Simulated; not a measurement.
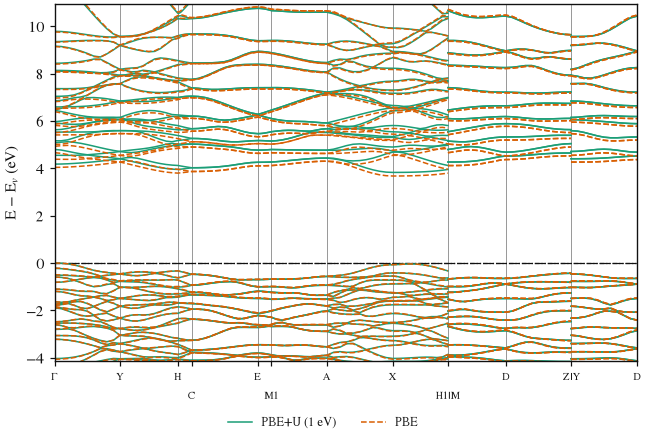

Band structures of monoclinic ZrO$_{2}$, space group P2_1/c (No. 14), 12 atoms in the cell (a = 5.15 Å, b = 5.20 Å, c = 5.32 Å, α = 90.00°, β = 99.16°, γ = 90.00°), by two methods on the same cell. Each is counted from its own valence-band top.

How do the methods compare?

Answer. PBE+U (1 eV) gives a gap of 3.82 eV along the path and PBE gives a gap of 3.67 eV along the path. Over the top 3 filled bands the two differ by 0.01 eV on average.

Settings. PBE+U (1 eV): Zr d U = 1 eV, built-in PAW, no spin polarisation, no spin-orbit coupling, 5×5×5 k mesh, 420 eV cutoff, Fermi-Dirac smearing of 0.05 eV. PBE: built-in PAW, no spin polarisation, no spin-orbit coupling, 5×5×5 k mesh, 420 eV cutoff, Fermi-Dirac smearing of 0.05 eV.

In reduced coordinates of the cell that was run, Y is (0, 0, 0.5), H is (−0.434, 0, 0.571), C is (−0.5, 0, 0.5), E is (−0.5, 0.5, 0.5), M1 is (−0.566, 0.5, 0.429), A is (−0.5, 0.5, 0), X is (−0.5, 0, 0), H1 is (−0.566, 0, 0.429), M is (−0.434, 0.5, 0.571), D is (0, 0.5, 0.5) and Z is (0, 0.5, 0). The cell is at 5 GPa in PBE and 6 GPa in PBE+U (1 eV). LDA, GGA and most meta-GGA functionals understate gaps.

Wall times with 12 atoms in the input: PBE band structure, 21 s on 4 threads of Intel Xeon at 2.7 GHz; PBE+U band structure, 55 s on 2 threads of Arm Neoverse V1. This isn't a like-for-like benchmark. The hosts were shared, so the times are rough. The program was a development build.
